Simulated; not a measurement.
Input of the run:

```
crystal:
  lattice:
    - [0.0, 7.2457277648, 12.5545711282]
    - [3.092319477, 0.0, 12.5545711282]
    - [3.092319477, 7.2457277648, 0.0]
  atoms:
    - { symbol: Cs, position: [0.180667104, 0.180667104, 0.819332896] }
    - { symbol: Cs, position: [0.069332896, 0.069332896, 0.430667104] }
    - { symbol: Cs, position: [0.819332896, 0.819332896, 0.180667104] }
    - { symbol: Cs, position: [0.430667104, 0.430667104, 0.069332896] }
    - { symbol: Sn, position: [0.25, 0.25, 0.25] }
    - { symbol: Sn, position: [0.0, 0.0, 0.0] }
    - { symbol: S, position: [0.051710767, 0.8324545816, 0.7476016868] }
    - { symbol: S, position: [0.8817670354, 0.5023983132, 0.4175454184] }
    - { symbol: S, position: [0.7476016868, 0.3682329646, 0.051710767] }
    - { symbol: S, position: [0.5023983132, 0.8817670354, 0.198289233] }
    - { symbol: S, position: [0.4175454184, 0.198289233, 0.8817670354] }
    - { symbol: S, position: [0.198289233, 0.4175454184, 0.5023983132] }
    - { symbol: S, position: [0.3682329646, 0.7476016868, 0.8324545816] }
    - { symbol: S, position: [0.8324545816, 0.051710767, 0.3682329646] }
    - { symbol: Au, position: [0.4374317424, 0.4374317424, 0.5625682576] }
    - { symbol: Au, position: [0.6874317424, 0.6874317424, 0.8125682576] }
    - { symbol: Au, position: [0.8125682576, 0.8125682576, 0.6874317424] }
    - { symbol: Au, position: [0.5625682576, 0.5625682576, 0.4374317424] }
kpoints:
  mp_grid: { grid: [6, 6, 6] }
  band_path:
    path:
      - [[0.0, 0.0, 0.0], [0.5, -8.185211378537e-19, 0.5], [1.0, 0.5, 0.5], [0.5, 0.5, -1.186555992811e-16], [0.0, 0.0, 0.0], [0.0, 0.3107021163264, 0.3107021163264]]
      - [[1.0, 0.6892978836736, 0.6892978836736], [1.0, 0.5, 0.5]]
      - [[0.5, -8.185211378537e-19, 0.5], [0.5, 0.2196322518051, 0.7196322518051]]
      - [[0.5, 0.7803677481949, 0.2803677481949], [0.5, 0.5, -1.186555992811e-16]]
      - [[0.0, 0.0, 0.0], [0.5, 0.5, 0.5]]
    npoints: 10
hamiltonian:
  xc: pbe
scf:
  occupations: { method: fermi_dirac, width: 0.02 }
  n_extra_bands: 8
output:
  forces: true
  stress: true
  eigenvalues: true
  write_density: true
  write_potential: true
  elf: true
  volumetric_format: npy
```

System: Cs₂SnAu₂S₄, space group Fddd (No. 70), 18 atoms in the primitive cell, relaxed with r2SCAN.

Computed with an electronic-structure code: PBE, built-in PAW set, no spin polarisation, no spin-orbit coupling, 6×6×6 k mesh, 420 eV cutoff.

What does the calculation give for the electronic structure?

There is a gap; over the k points computed it is 2.06 eV (indirect; the smallest direct gap on the k mesh is 2.13 eV). Within the window shown, the tallest peak of the filled states lies 2.0 eV under the valence-band top, at about 32 states per eV and cell.

Spin-orbit coupling is left out, which matters for Au and Sn. LDA, GGA and most meta-GGA functionals understate gaps. The cell comes from a database of computed structures, and whether it is the stable form of this composition wasn't checked.

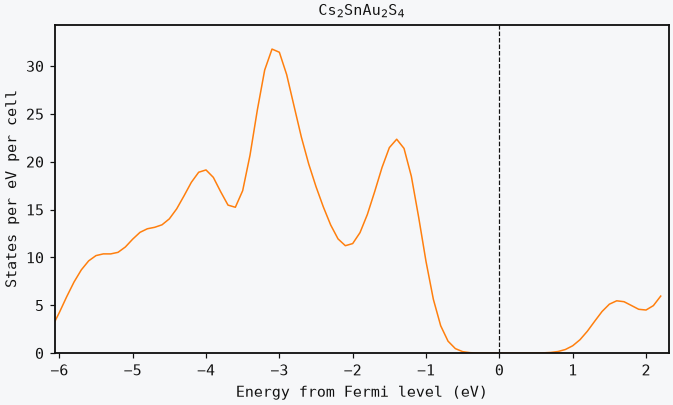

Density of states. Energies are counted from the Fermi level. The DOS curve is built from the levels of the k mesh with Gaussians 0.55 eV wide, which also blur the band edges; ripples of that width can come from the mesh.

The PBE band structure behind this (18 atoms in its input) took 8 s of wall time on one NVIDIA H100 GPU, with 4 threads of AMD EPYC 7R13 (Zen 3). The host was shared, so the time is rough. The program was a development build.
